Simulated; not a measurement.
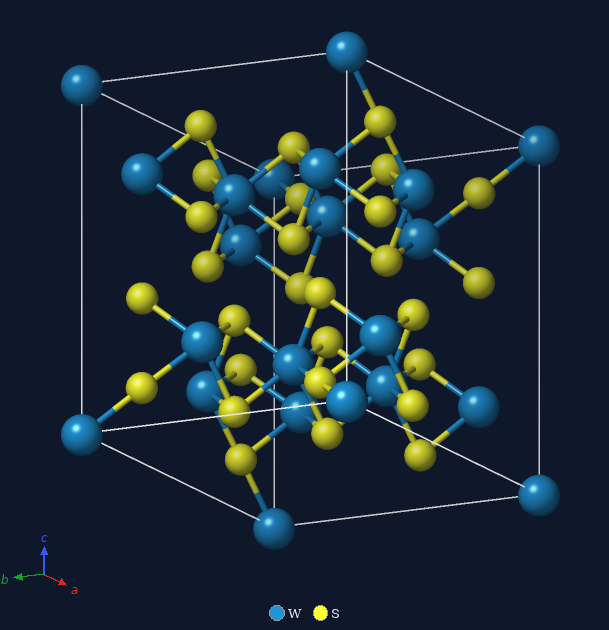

Crystal structure, ball-and-stick style, seen from a general direction. One simulation cell is framed, with atoms on its boundary repeated. Cell: a = 8.345 Å, b = 8.345 Å, c = 12.145 Å, α = 90.00°, β = 90.00°, γ = 120.00°.

Formula: W₁₅S₂₈. Within 0.01 Å the space group is P-3 (No. 147), primitive hexagonal. One cell contains 15 W, 28 S, 43 atoms in all. The coordination shell of W holds six S at about 2.4 Å. Some metal-metal contacts may not be counted. The contacts within bonding distance build W15S28 layers parallel to (001).

The structure comes from a structure listed in the Materials Project, repeated into a supercell with a point defect put in. The atoms were relaxed in a fixed cell with DFT PBE+D3(BJ), scalar-relativistic, plane waves, PAW.

Time and hardware: a run of the PBE+D3(BJ) relaxation behind this (43 atoms in its input) took 11 min (wall time) on 4 threads of Arm Neoverse N1, with a peak memory of 3.6 GiB. The host was shared with other jobs. The program was a development build.
